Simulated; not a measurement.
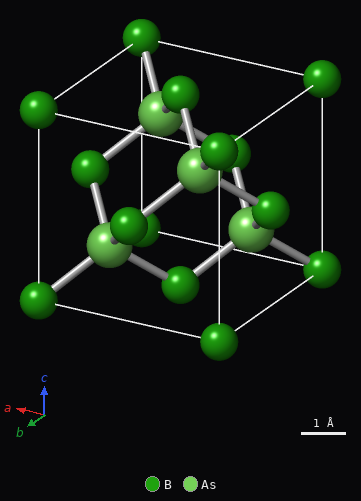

Phonons of a crystal of BAs relaxed at 2 GPa, space group F-43m (No. 216), at the zone centre. Style: ball-and-stick. Shown: the conventional cell (4 times the calculation's cell), from a free direction. Lengths and directions refer to the drawn axes.

These are results of DFT PBE, scalar-relativistic, plane waves, PAW, not measurements. Set-up: plane-wave cutoff 420 eV; k-point mesh 10 × 10 × 10; occupations fixed; target pressure 2 GPa; no spin polarisation.

Frequencies are those without the non-analytic (LO–TO) term.

Q: List the optical modes.

A: The calculation's cell holds 2 atoms, so there are 3 optical modes, in 1 level. The optical modes span T₂. No level is unstable.

```csv
level,symmetry,frequency (cm⁻¹),activity
1,T₂,687,infrared- and Raman-active
```

The modes drawn as arrows (one member of each degenerate set):

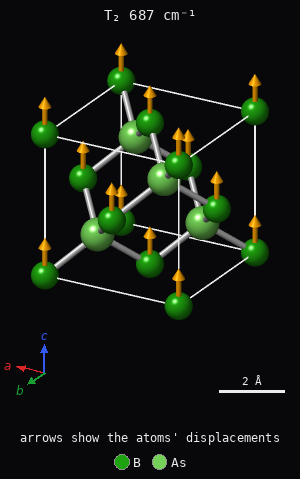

The PBE phonon run behind this needed 63 s (wall time) on one thread of AMD EPYC 7R43 (Zen 3), with a peak memory of 0.61 GiB. The command was `dft run input.yaml --threads 1 --pin off --max-ram 3072MiB --backend cpu --events-out ev --progress --plain --runs-dir out`. The host was shared, and the program was a development build.
